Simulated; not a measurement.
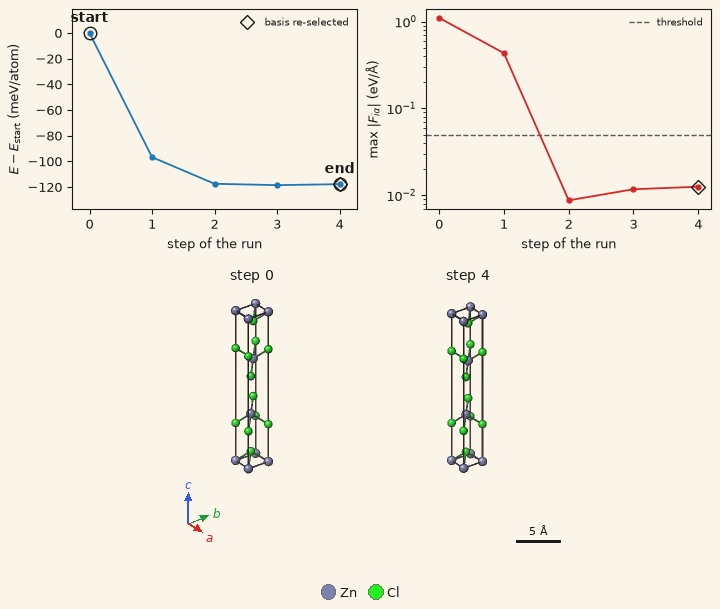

First and last geometry of a relaxation of crystalline ZnCl₂ (set up in R-3m) (coarse preliminary run), with the history of the run. The picture is a ball-and-stick view of the conventional cell (3 times the calculation's cell), seen slightly off an axis. Lengths and directions refer to the drawn axes.

Method: DFT PBE+D3(BJ), scalar-relativistic, plane waves, PAW. (plane-wave cutoff 420 eV; k-point mesh 6 × 6 × 6; occupations gaussian; smearing width 0.1 eV; no spin polarisation; cell and atoms relaxed; force threshold 0.05 eV/Å; at most 70 steps)

**Did the run converge, and what did it change?**

It converged. The largest moves relative to the cell, 0.083 Å, are those of Cl atoms. Zn stays in place. The drawn cell changes as follows: a = b 3.774 → 3.554 Å (−5.8 %), c 17.765 → 17.410 Å (−2.0 %); the volume changes by −13.1 %. Some distances before and after: Cl–Zn 2.634 → 2.466 Å. The space group stays R-3m (No. 166). The energy falls by 118 meV per atom in 3 accepted moves (4 points after the start). The largest force component goes from 1.1 to 0.013 eV/Å. The pressure goes from −7.20 to 0.23 GPa. At 1 point the geometry stayed and the basis and grid were re-selected for the new cell (energy shift of 0.8 meV per atom at most each time).

Cost: the PBE+D3(BJ) cell relaxation behind this (3 atoms in its input) needed 7 s of wall time on 2 threads of Arm Neoverse V1, with a peak memory of 0.36 GiB. Launch command: `dft run input.yaml --threads 2 --pin off --max-ram 5120MiB --backend cpu --events-out ev --progress --plain --runs-dir out`. The host was shared with other jobs. The program was a development build.
